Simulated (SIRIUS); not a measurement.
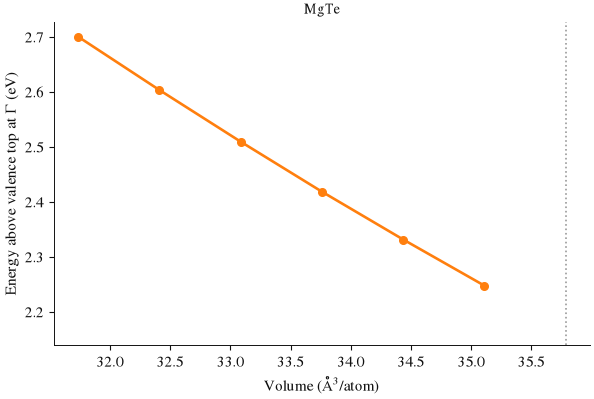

Lowest conduction level at Γ, counted from the valence-band top at Γ. One run is left out (dotted line).

System: zincblende MgTe, space group F-43m (No. 216), 2 atoms in the primitive cell. The cell is scaled uniformly. Level of theory: PBE, all-electron FP-LAPW, no spin polarisation, no spin-orbit coupling, 7×7×7 k mesh, Fermi-Dirac smearing of 0.05 eV; code SIRIUS 7.12.0.

| volume | Γ (eV) |
| --- | --- |
| 31.74 Å³/atom | 2.70 |
| 32.41 Å³/atom | 2.60 |
| 33.09 Å³/atom | 2.51 |
| 33.76 Å³/atom | 2.42 |
| 34.44 Å³/atom | 2.33 |
| 35.11 Å³/atom | 2.25 |

Estimate the values at 35.79 Å³/atom.

Answer. A fit through the other points against the logarithm of the volume gives 2.16 eV at Γ (a straight line). The run itself gives 2.17 eV, within 0.01 eV of the estimate.

What is the deformation potential dE/d ln V?

Answer. A straight line against ln V has a slope of −4.5 eV at Γ.

Spin-orbit coupling is left out, which matters for Te. LDA, GGA and most meta-GGA functionals understate gaps. The usual form of MgTe is wurtzite or NiAs-type.

Wall-clock times with 2 atoms in the input: PBE equation of state (6 runs), 45 to 49 s each on one thread of Arm Neoverse V2; PBE band structure, 83 s on one thread of Arm Neoverse V1. Each time covers all that its run computed. The hosts were shared with other jobs.
